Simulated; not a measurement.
# Two runs on Hf2S

System: Hf2S (P6₃/mmc, 6 atoms in the cell).
Method of run A: Kohn-Sham DFT of a periodic cell, PBEsol, built-in PAW, no spin polarisation.

The structure derives from a Materials Project entry. Text and figures count atoms from 1; the logs count them from 0 in places.

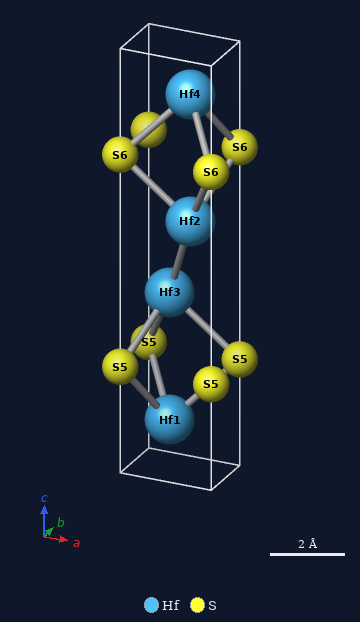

Fig. 1: The structure as given in the input (ball-and-stick view of the cell of the calculation, seen slightly off an axis; atoms are numbered from 1 in the order of the input).

**Input, run A**
```yaml
crystal:
  lattice:
    - [3.3742737662, 0.0, 0.0]
    - [-1.6871368831, 2.9222068008, 0.0]
    - [0.0, 0.0, 11.71740703]
  atoms:
    - { symbol: Hf, position: [0.3333333333, 0.6666666667, 0.10018836] }
    - { symbol: Hf, position: [0.6666666667, 0.3333333333, 0.60018836] }
    - { symbol: Hf, position: [0.3333333333, 0.6666666667, 0.39981164] }
    - { symbol: Hf, position: [0.6666666667, 0.3333333333, 0.89981164] }
    - { symbol: S, position: [0.0, 0.0, 0.25] }
    - { symbol: S, position: [0.0, 0.0, 0.75] }
hamiltonian:
  xc: pbesol
  pseudopotentials: { kind: paw }
kpoints:
  mp_grid: { grid: [9, 9, 3] }
scf:
  occupations: { method: fermi_dirac, width: 0.05 }
output:
  forces: true
  stress: true
  eigenvalues: true
```

Launched with:
```bash
dft run input.yaml --threads 2 --pin off --max-ram 5632MiB --backend cpu --events-out ev --progress --plain --runs-dir out
```

Hardware: 2 threads of AMD EPYC (Zen 3), 192 GiB of memory available, shared host.

**Output, shortened to warnings, some set-up lines, iterations and results (run A)**
```
Basis set: ecut = 420 eV, 2271 PW (Γ), exchange–correlation on 48×48×160 points (8 copies of the dense FFT grid, shifted against one another)
Symmetry: 24 space group operations
k-points: 24 of 243
Initial density: superposition of atomic densities (neutral atoms: chi_scale 0, normalization atom), corrected by the library's trained network
[...]
SCF iter   1: F=—  HF=-64168.524323 eV  |F-HF|=—  |Δ(HF+E_count)|=         —  Δρ=4.99e-3  dr2=5.22e-2  ethr=1.77e-3  ⟨swp⟩=5.8  Hψ=5530  notcnv=0  defer=5
SCF iter   2: F=—  HF=-64168.520903 eV  |F-HF|=—  |Δ(HF+E_count)|=   3.42e-3  Δρ=3.16e-3  dr2=2.43e-2  ethr=4.50e-5  ⟨swp⟩=1.5  Hψ=1960  notcnv=0  defer=30
SCF iter   3: F=—  HF=-64168.516569 eV  |F-HF|=—  |Δ(HF+E_count)|=   4.33e-3  Δρ=6.93e-4  dr2=1.37e-3  ethr=2.10e-5  ⟨swp⟩=2.0  Hψ=2563  notcnv=0  defer=30
SCF iter   4: F=—  HF=-64168.516291 eV  |F-HF|=—  |Δ(HF+E_count)|=   2.78e-4  Δρ=4.19e-4  dr2=4.04e-4  ethr=1.18e-6  ⟨swp⟩=2.0  Hψ=2567  notcnv=0  defer=30
SCF iter   5: F=—  HF=-64168.516108 eV  |F-HF|=—  |Δ(HF+E_count)|=   1.83e-4  Δρ=1.95e-4  dr2=4.26e-5  ethr=3.48e-7  ⟨swp⟩=2.0  Hψ=2633  notcnv=0  defer=30
SCF iter   6: F=—  HF=-64168.516153 eV  |F-HF|=—  |Δ(HF+E_count)|=   4.52e-5  Δρ=5.91e-5  dr2=6.83e-6  ethr=3.67e-8  ⟨swp⟩=2.0  Hψ=1716  notcnv=0  defer=30
SCF iter   7: F=—  HF=-64168.516152 eV  |F-HF|=—  |Δ(HF+E_count)|=   6.72e-7  Δρ=1.25e-5  dr2=2.59e-7  ethr=5.88e-9  ⟨swp⟩=2.0  Hψ=2621  notcnv=0  defer=30
SCF iter   8: F=-64168.516152 eV  HF=-64168.516152 eV  |F-HF|=6.94e-9  |Δ(HF+E_count)|=   1.14e-8  Δρ=2.68e-6  dr2=1.25e-8  ethr=8.62e-11  ⟨swp⟩=8.9  Hψ=7031  notcnv=0
SCF 1 converged in 8 iterations: F = -64168.516152 eV  dr2 = 1.25e-8
SCF converged after 8 iterations
Free energy (F): -64168.516152 eV
Harris-Foulkes:  -64168.516152 eV  (|F-HF|=6.94e-9)
Internal energy: -64168.492084 eV  (E = F + TS)
E sigma→0 (E₀):  -64168.504118 eV
Entropy (-TS):   -0.024069 eV (-4.011 meV/atom)
Fermi energy:    18.374729 eV
--- Per-component energies (eV) ---
  E_band       = 64.737826
  E_kinetic    = 1911.832563
  E_local      = -22284.500525  (includes V_loc(G=0)·N_el)
  E_nonlocal   = -4898.866509
  E_hartree    = 10452.956303
  E_xc         = -1385.186701
  E_vxc        = -1241.598446  (∫ρ·V_xc dr)
  E_paw        = -28395.635088  (= ΣΔE_a)
  E_vpaw       = 5671.965913  (= ΣTr[D̂ρ^β])
  E_aug_tail   = -0.000002  (compensation charges beyond the density's cutoff)
  E_ewald      = -19574.220391
  E_core_change = 5.128265  (= ΣΔE_core)
  E_smearing   = -0.024069  (= −TS)
  E_closure    = 0.000000  (closes the sum)
  Σ components = -64168.516152   (vs F -64168.516152, Δ=0.00e0)
--- Forces (eV/Å), atoms counted from 1 ---
  atom   1  Hf     0.00000000     0.00000000     0.15215099
  atom   2  Hf    -0.00000000    -0.00000000     0.15215099
  atom   3  Hf     0.00000000     0.00000000    -0.15215099
  atom   4  Hf     0.00000000    -0.00000000    -0.15215099
  atom   5  S     -0.00000000    -0.00000000     0.00000000
  atom   6  S     -0.00000000     0.00000000     0.00000000
  max |Σ_I F_I| component: 6.94e-17 eV/Å
--- Stress (GPa, compression-positive) ---
       -3.122095       0.000000       0.000000
        0.000000      -3.122095      -0.000000
        0.000000      -0.000000      -2.197708
  P = ⅓ Tr σ = -2.8140 GPa (-28.140 kbar)
```

The input of run B differs as follows (lines with − go, lines with + come):
```diff
-    - { symbol: Hf, position: [0.3333333333, 0.6666666667, 0.10018836] }
-    - { symbol: Hf, position: [0.6666666667, 0.3333333333, 0.60018836] }
-    - { symbol: Hf, position: [0.3333333333, 0.6666666667, 0.39981164] }
-    - { symbol: Hf, position: [0.6666666667, 0.3333333333, 0.89981164] }
-    - { symbol: S, position: [0.0, 0.0, 0.25] }
-    - { symbol: S, position: [0.0, 0.0, 0.75] }
+    - { symbol: Hf, position: [0.341333, 0.659756, 0.100358] }
+    - { symbol: Hf, position: [0.669353, 0.342971, 0.602207] }
+    - { symbol: Hf, position: [0.326408, 0.669037, 0.394618] }
+    - { symbol: Hf, position: [0.653475, 0.33976, 0.902422] }
+    - { symbol: S, position: [-0.016432, -0.003838, 0.248226] }
+    - { symbol: S, position: [-0.00652, -0.017496, 0.751788] }
+  write_density: true
+  write_potential: true
+  elf: true
+  volumetric_format: npy
```

How does run B compare with run A?

With the same functional and potentials, run B lies 12.6 meV per atom higher. The pressure goes from −2.81 to −2.56 GPa. The largest force goes from 0.152 to 0.698 eV/Å. The SCF takes 9 iterations against 8. The irreducible k-points go from 24 to 122. On the same kind of shared host run B took about 11 times as long.

**Output, shortened to warnings, some set-up lines, iterations and results (run B)**
```
Basis set: ecut = 420 eV, 2271 PW (Γ), exchange–correlation on 48×48×160 points (8 copies of the dense FFT grid, shifted against one another)
Symmetry: 1 space group operations
k-points: 122 of 243 (time reversal used)
Initial density: superposition of atomic densities (neutral atoms: chi_scale 0, normalization atom), corrected by the library's trained network
[...]
SCF iter   1: F=—  HF=-64168.448192 eV  |F-HF|=—  |Δ(HF+E_count)|=         —  Δρ=5.04e-3  dr2=5.53e-2  ethr=1.77e-3  ⟨swp⟩=5.7  Hψ=28036  notcnv=0  defer=85
SCF iter   2: F=—  HF=-64168.444906 eV  |F-HF|=—  |Δ(HF+E_count)|=   3.29e-3  Δρ=3.20e-3  dr2=2.58e-2  ethr=4.76e-5  ⟨swp⟩=1.4  Hψ=9963  notcnv=0  defer=223
SCF iter   3: F=—  HF=-64168.440891 eV  |F-HF|=—  |Δ(HF+E_count)|=   4.01e-3  Δρ=7.14e-4  dr2=1.44e-3  ethr=2.22e-5  ⟨swp⟩=2.0  Hψ=11206  notcnv=0  defer=223
SCF iter   4: F=—  HF=-64168.440492 eV  |F-HF|=—  |Δ(HF+E_count)|=   3.99e-4  Δρ=4.92e-4  dr2=5.00e-4  ethr=1.24e-6  ⟨swp⟩=2.0  Hψ=15075  notcnv=0  defer=223
SCF iter   5: F=—  HF=-64168.440339 eV  |F-HF|=—  |Δ(HF+E_count)|=   1.53e-4  Δρ=1.81e-4  dr2=5.15e-5  ethr=4.31e-7  ⟨swp⟩=2.0  Hψ=12778  notcnv=0  defer=223
SCF iter   6: F=—  HF=-64168.440375 eV  |F-HF|=—  |Δ(HF+E_count)|=   3.60e-5  Δρ=6.10e-5  dr2=6.42e-6  ethr=4.44e-8  ⟨swp⟩=2.2  Hψ=13608  notcnv=0  defer=226
SCF iter   7: F=—  HF=-64168.440376 eV  |F-HF|=—  |Δ(HF+E_count)|=   1.31e-6  Δρ=3.60e-5  dr2=3.02e-6  ethr=5.53e-9  ⟨swp⟩=2.0  Hψ=15199  notcnv=0  defer=227
SCF iter   8: F=—  HF=-64168.440374 eV  |F-HF|=—  |Δ(HF+E_count)|=   2.10e-6  Δρ=1.19e-5  dr2=1.99e-7  ethr=2.61e-9  ⟨swp⟩=2.0  Hψ=15009  notcnv=0  defer=227
SCF iter   9: F=-64168.440374 eV  HF=-64168.440374 eV  |F-HF|=2.71e-8  |Δ(HF+E_count)|=   2.11e-8  Δρ=2.95e-6  dr2=2.28e-8  ethr=8.62e-11  ⟨swp⟩=13.7  Hψ=64978  notcnv=0
SCF 1 converged in 9 iterations: F = -64168.440374 eV  dr2 = 2.28e-8
SCF converged after 9 iterations
Free energy (F): -64168.440374 eV
Harris-Foulkes:  -64168.440374 eV  (|F-HF|=2.71e-8)
Internal energy: -64168.417458 eV  (E = F + TS)
E sigma→0 (E₀):  -64168.428916 eV
Entropy (-TS):   -0.022917 eV (-3.819 meV/atom)
Fermi energy:    18.332530 eV
--- Per-component energies (eV) ---
  E_band       = 63.932675
  E_kinetic    = 1912.189265
  E_local      = -22242.234122  (includes V_loc(G=0)·N_el)
  E_nonlocal   = -4898.890823
  E_hartree    = 10431.195643
  E_xc         = -1385.251055
  E_vxc        = -1241.696896  (∫ρ·V_xc dr)
  E_paw        = -28395.580707  (= ΣΔE_a)
  E_vpaw       = 5672.174383  (= ΣTr[D̂ρ^β])
  E_aug_tail   = -0.000002  (compensation charges beyond the density's cutoff)
  E_ewald      = -19594.973921
  E_core_change = 5.128265  (= ΣΔE_core)
  E_smearing   = -0.022917  (= −TS)
  E_closure    = 0.000000  (closes the sum)
  Σ components = -64168.440374   (vs F -64168.440374, Δ=0.00e0)
--- Forces (eV/Å), atoms counted from 1 ---
  atom   1  Hf    -0.52306758     0.08182880     0.21358023
  atom   2  Hf    -0.03379862    -0.32364505    -0.24834126
  atom   3  Hf    -0.00669189    -0.07793683     0.52587647
  atom   4  Hf     0.37604996    -0.32116389    -0.49225001
  atom   5  S      0.39180529     0.09704936     0.00639084
  atom   6  S     -0.20429788     0.54386852    -0.00526387
  max |Σ_I F_I| component: 7.60e-6 eV/Å
--- Stress (GPa, compression-positive) ---
       -3.006655       0.317697       0.187165
        0.317697      -2.591135       0.136479
        0.187165       0.136479      -2.074317
  P = ⅓ Tr σ = -2.5574 GPa (-25.574 kbar)
```

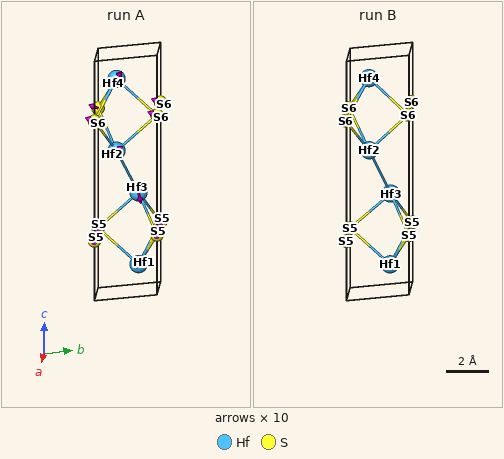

Fig. 2: The two input geometries at one scale (ball-and-stick view of the cell of the calculation, seen at an oblique angle). The pink arrows on the first give the shifts of the atoms relative to the cell, with their mean removed, magnified 10 times. The largest move is that of Hf3, 0.062 Å. Largest moves by element: Hf 0.062 Å, S 0.056 Å. (The mean shift of all atoms is removed.) The cell doesn't change. Among the contacts that change: Hf1–Hf4 3.051 → 2.965 Å, Hf2–Hf3 3.051 → 3.130 Å, Hf4–S6 2.622 → 2.696 Å, Hf1–S5 2.622 → 2.555 Å.

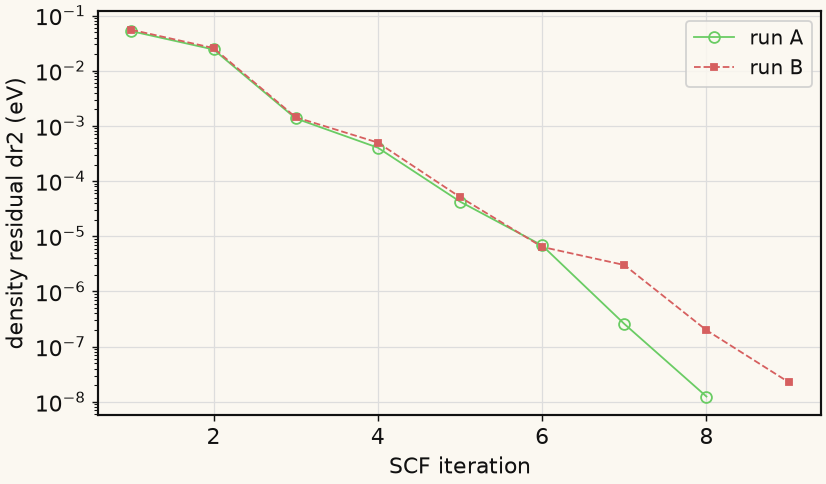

Fig. 3: Convergence of the two runs: density residual dr2 against the SCF iteration. Run A takes 8 iterations in all, and run B takes 9.

**The two runs side by side**

```csv
quantity,run A,run B
outcome,converged,converged
free energy per atom (eV),−10694.7527,−10694.7401
"energy per atom, smearing taken to zero (eV)",−10694.7507,−10694.7382
gap on the mesh (eV),0.00,0.00
pressure (GPa),−2.81,−2.56
largest force (eV/Å),0.152,0.698
SCF iterations,8,9
irreducible k-points,24,122
plane waves at Γ,2271,2271
wall time (shared host),5 s,54 s
```

For both runs: Spin–orbit coupling is left out, which matters for Hf.
